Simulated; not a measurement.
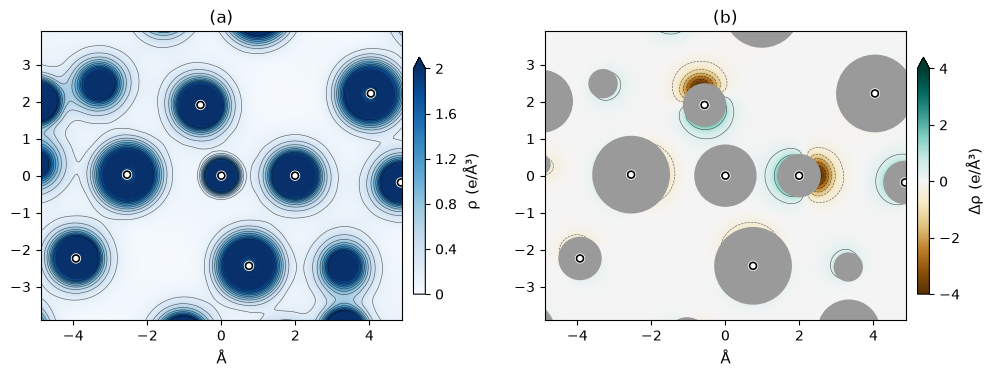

A point defect in Sr3Ti2O7, in a 48-site supercell (relaxed): (a) valence pseudo-density and (b) its difference from the perfect crystal, on a plane through the defect site (centre) and two of its neighbours; periodic copies of the defect may show near the edges. Circles mark nuclei; grey discs cover the cores in (b).

Host space group I4/mmm; k mesh 2×2×1, Gaussian smearing of 0.05 eV; spin-polarised. Periodic copies of the defect are only 7.8 Å apart, so its states may overlap. The defect started at one place with small seeded moments; other sites and spin states weren't tried.

Method: DFT PBE, scalar-relativistic, plane waves, PAW.

Which defect is it: a titanium vacancy, an oxygen vacancy or interstitial Li?

Answer. Interstitial Li: the cell holds an extra atom off the host sites. Counted by group (filled d shells left out), the cell holds 1 valence electron more than the perfect one, and no moment. The electron count is odd, yet no moment remains: both spins share partly filled bands (by smearing, or filled at some k-points only), which isn't shown to be the ground state.

Cost: 3 timed runs behind this (inputs of 48 to 49 atoms) took 14 s to 4.2 min of wall time each, on 4 threads of Arm Neoverse V1. Launch command: `dft run input.yaml --threads 4 --pin off --max-ram 10240MiB --backend cpu --events-out ev --progress --plain --runs-dir out`. The machines were shared with other jobs. The program was a development build.
